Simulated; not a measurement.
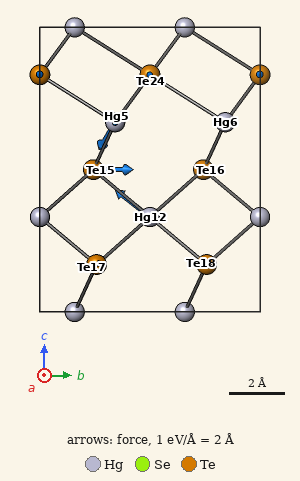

Starting geometry of a defect cell of composition Hg12Te11Se with the computed forces as blue arrows. A ball-and-stick model of the cell of the calculation, seen along the a axis.

Computed with DFT, PBE, plane-wave PAW, default files, scalar-relativistic. Settings: plane-wave cutoff 420 eV; k-point mesh 3 × 3 × 2; occupations fermi dirac; smearing width 0.01 eV; no spin polarisation; atoms relaxed in a fixed cell; force threshold 0.03 eV/Å; at most 40 steps.

Q: What follows when this structure is relaxed?

A: It isn't relaxed: the largest force vector, on the Se atom, is 0.86 eV/Å. The final displacements follow the starting forces only in part (cosine between the two patterns 0.75). The largest moves, 0.096 Å, are those of Hg atoms. By element the largest moves are Hg 0.096 Å, Se 0.075 Å, Te 0.068 Å. The cell stays as it was. Near-neighbour distances that change, for instance: Hg–Se 2.719 → 2.579 Å, Hg–Te 3.327 → 3.365 Å, Hg–Te 3.327 → 3.296 Å, Hg–Se 3.327 → 3.298 Å. Among the angles between lasting bonds that change: Se–Hg–Te 87.0° → 89.7°, Hg–Te–Hg 93.9° → 96.1°, Te–Hg–Te 100.2° → 98.1°. The energy falls by 0.145 eV per cell of the calculation in 3 geometry steps. Largest force component: 0.74 eV/Å at the start, 0.024 eV/Å at the end. The run took 100 s on 4 threads of Intel(R) Xeon(R) 6975P-C (Granite Rapids), on a shared host, peak memory 4.8 GiB.
